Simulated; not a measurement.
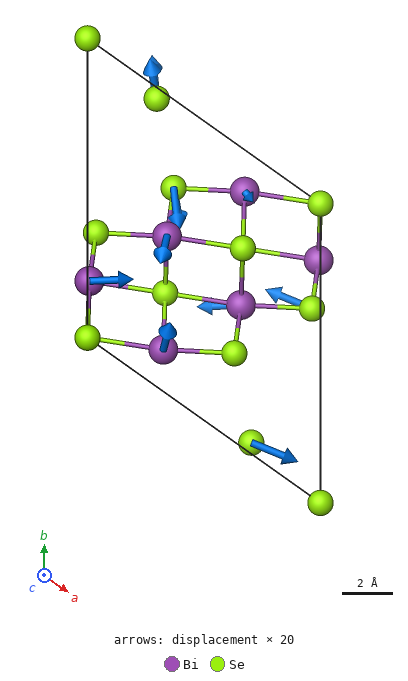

This is a relaxation of a defect cell of composition Bi$_{9}$Se$_{13}$. The starting structure is drawn; blue arrows show the displacements, 20 times their true length.

The picture is a ball-and-stick view of the cell of the calculation, seen along the c axis.

Case: Se vacancy (site a), charge +0, atoms relaxed at the host's cell.

Theory: DFT PBE, scalar-relativistic, plane waves, PAW. (plane-wave cutoff 420 eV; k-point mesh 2 × 2 × 2; occupations gaussian; smearing width 0.01 eV; mesh shifted by (0.5, 0.5, 0.5); no spin polarisation; atoms relaxed in a fixed cell; force threshold 0.025 eV/Å; at most 45 steps)

**Describe the change and its energy.**

The energy falls by 0.111 eV per cell of the calculation in 2 accepted moves (3 points after the start). The largest force component goes from 0.26 to 0.022 eV/Å. The line search rejected the trial step at point 1 of the run, counted from 0. The largest moves, 0.10 Å, are those of Se atoms. Largest moves by element: Se 0.10 Å, Bi 0.09 Å. The cell doesn't change. Among the contacts that change: Bi–Se 2.879 → 2.856 Å, Bi–Se 3.108 → 3.091 Å, Bi–Se 2.879 → 2.885 Å. Among the angles between lasting bonds that change: Bi–Se–Bi 93.4° → 90.2°, Bi–Se–Bi 95.2° → 92.1°, Se–Bi–Se 93.4° → 96.5°.

The PBE relaxation behind this (44 atoms in its input) took 4.4 min (wall time) on 4 threads of virtual AMD Turin (Zen 5), with a peak memory of 7.6 GiB. The command was `dft run input.yaml --threads 4 --pin off --max-ram 10240MiB --backend cpu --events-out ev --progress --plain --runs-dir out`. The machine was shared with other jobs. The program was a development build.
